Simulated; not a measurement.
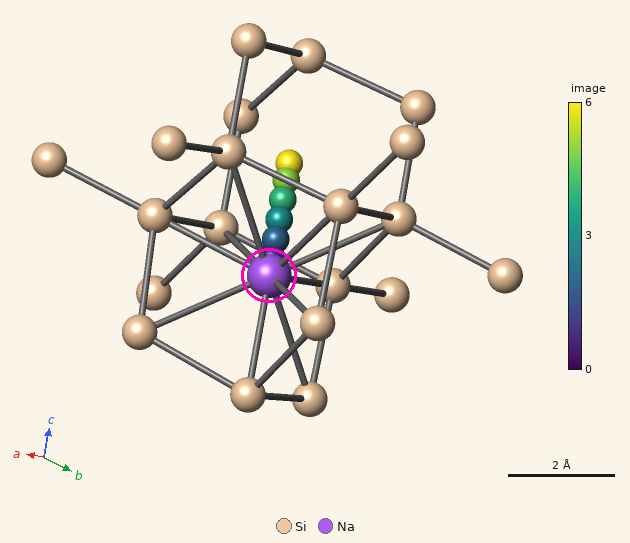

NEB run on a defect cell of composition NaSi$_{32}$ (cell charge +1) (33 atoms in the cell). Images are numbered from 0 (start) to 6 (end). The start is drawn whole; smaller spheres mark the moving atoms (Na) in the later images, joined by lines and coloured by the number of the image. The picture is a ball-and-stick view of the atoms within 4.8 Å of the middle of the path, seen from a free direction. The moving atom is ringed, with any periodic copies. Bonds to atoms that aren't drawn are left out.

All numbers below come from DFT LDA, scalar-relativistic, plane waves, PAW. Run with plane-wave cutoff 420 eV; k-point mesh 2 × 2 × 2; Gaussian smearing 0.02 eV; 5 movable images; climbing image.

Question: Describe the path and its energy.

Answer: The Na atom travels furthest, 2.34 Å from end to end, along +c, on a straight line. At the highest image its nearest neighbour (Si) is 2.42 Å away, against 2.48 Å at the start, and the surrounding atoms stand up to 0.10 Å off the mean of their end positions. The two ends have the same energy, and the highest point, image 3, lies 1.22 eV above the start. The band is converged.

Limits of the set-up: the cell is charged, on a uniform background, and energies carry no finite-size correction.

The run took 2.1 min on 8 threads of Intel(R) Xeon(R) Platinum 8259CL CPU @ 2.50GHz (Skylake/Cascade Lake) (shared host), peak memory 3 GiB.
